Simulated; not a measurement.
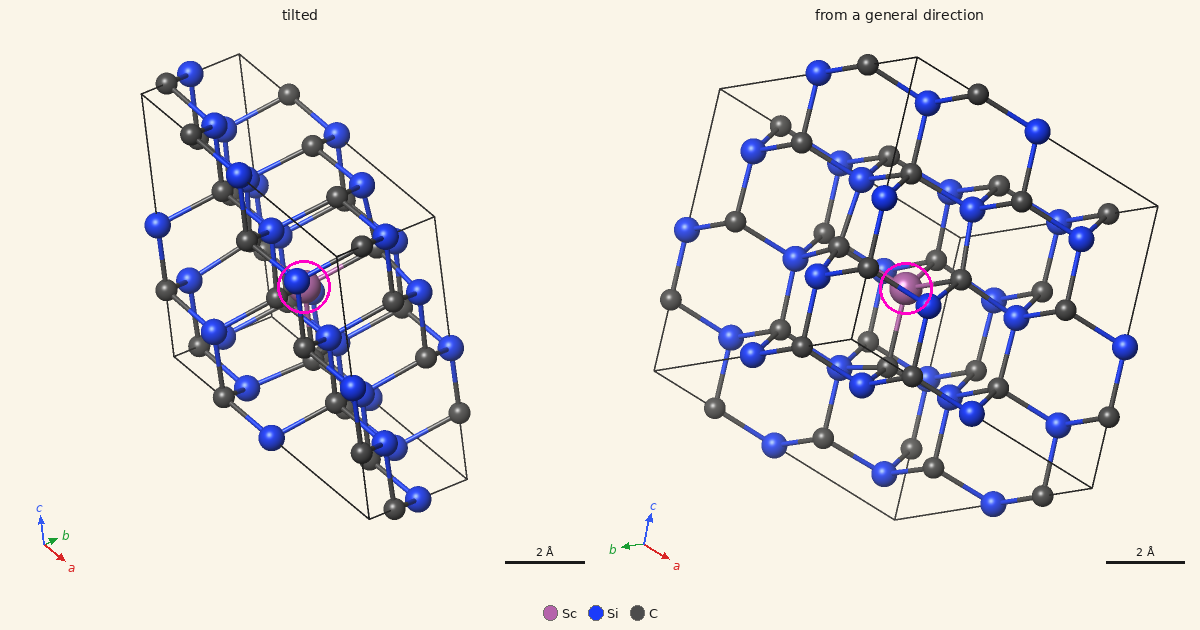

A ball-and-stick rendering, viewed slightly off an axis and from a general direction. The frame is the supercell; atoms at its boundary are shown with their periodic copies. The host is SiC, in a cell of 32 sites, and the cell is neutral. A ring marks the defect's site.

Which defect is modelled here, and what are its neighbours?

Scandium on a silicon site (a substitutional impurity). It is bonded to four C in a tetrahedral arrangement at about 2.1 Å.

The calculation used DFT PBEsol, scalar-relativistic, plane waves, PAW, with a plane-wave cutoff of 420 eV, k-points on a 2×2×2 grid, Gaussian smearing of 0.02 eV, collinear spins.

Is there a net spin in the supercell?

Yes, 1.0 μB in the cell.

The atoms were relaxed in the host's cell with DFT PBEsol, scalar-relativistic, plane waves, PAW.

Run time: the PBEsol relaxation behind this (32 atoms in its input) took 29 s of wall time on 8 threads of Arm Neoverse N1, with a peak memory of 0.99 GiB. The machine was shared, and the program was a development build.
